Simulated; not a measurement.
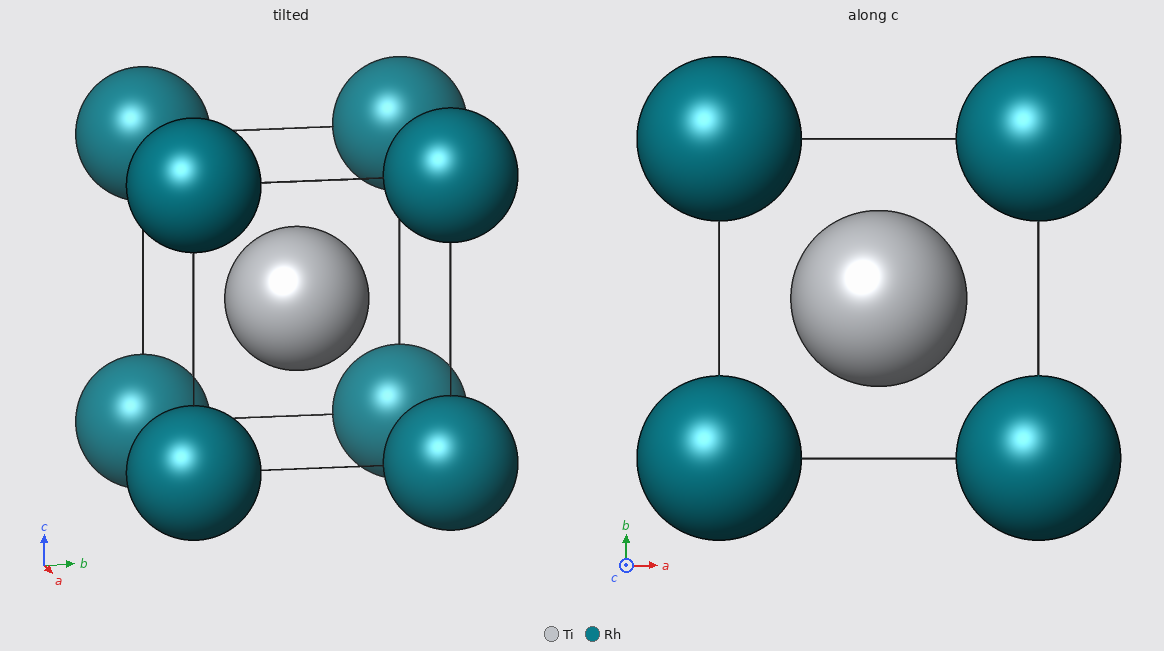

Structure drawing (spheres-only), viewed slightly off an axis and along the c axis. The frame is the conventional unit cell; atoms at its boundary are shown with their periodic copies.

### Work out the formula from the picture.

TiRh. The cell holds 1 Ti, 1 Rh, counting shared atoms by their share.

### What are the crystal system and the lattice centring?

Primitive tetragonal.

### Determine the space group.

P4/mmm (No. 123), with Ti on 1d and Rh on 1a.

Source of the structure: a structure as deposited in the Crystallography Open Database. Earlier steps of the study may have refined or changed the cell and positions. It was run through an electronic-structure code as a DFT input.

Cost: the run behind this (2 atoms in its input) took 73 s on one thread of Arm Neoverse V1, with a peak memory of 0.49 GiB. The host was shared, so the time is rough. The program was a development build.
